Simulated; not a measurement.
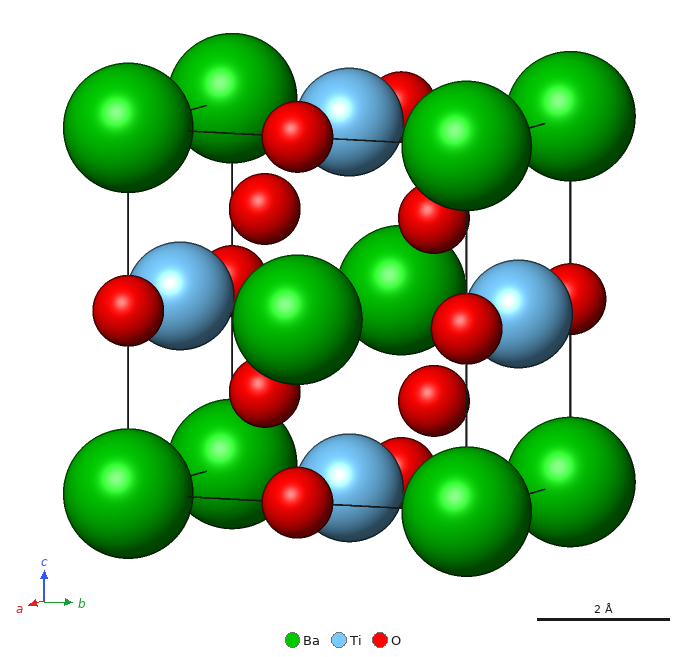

Spheres-only drawing of the structure, looking slightly off an axis. The frame is the cell (the run's own, in a reduced setting); atoms at its boundary are shown with their periodic copies.

```yaml
crystal:
  lattice:
    - [0.00000, 0.00000, -3.98759]
    - [-3.96953, -3.96953, 0.00000]
    - [-3.96953, 3.96953, 0.00000]
  atoms:
    - { symbol: Ba, position: [0.00000, 0.00000, 0.00000] }
    - { symbol: Ba, position: [0.00000, 0.50000, 0.50000] }
    - { symbol: Ti, position: [0.50000, 0.00000, 0.50000] }
    - { symbol: Ti, position: [0.50000, 0.50000, 0.00000] }
    - { symbol: O, position: [0.00000, 0.00000, 0.50000] }
    - { symbol: O, position: [0.00000, 0.50000, 0.00000] }
    - { symbol: O, position: [0.50000, 0.75000, 0.75000] }
    - { symbol: O, position: [0.50000, 0.25000, 0.25000] }
    - { symbol: O, position: [0.50000, 0.75000, 0.25000] }
    - { symbol: O, position: [0.50000, 0.25000, 0.75000] }
```

Method used: unnamed code, DFT, PAW plane waves, r2SCAN. It ran with a 500 eV plane-wave basis, k-points about 0.28 Å⁻¹ apart, Fermi-Dirac smearing of 0.1 eV, collinear spins.

### What are the atomic charges by Bader's partition?

Ba +1.57 e; Ti +2.32 e; O -1.30 e.

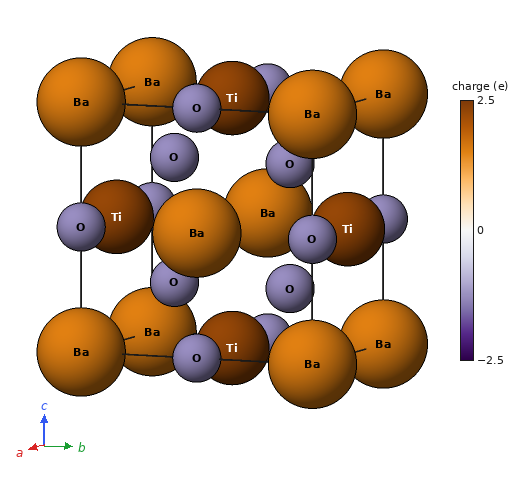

The atoms coloured by those charges.

Origin: a structure as deposited in the Crystallography Open Database, scaled to 97.8 % of the listed volume; unrelaxed. It was run through an electronic-structure code as a DFT input.

Cost: the run behind this (10 atoms in its input) took 62 s of wall time on 2 threads (processor not recorded). The program was a development build.
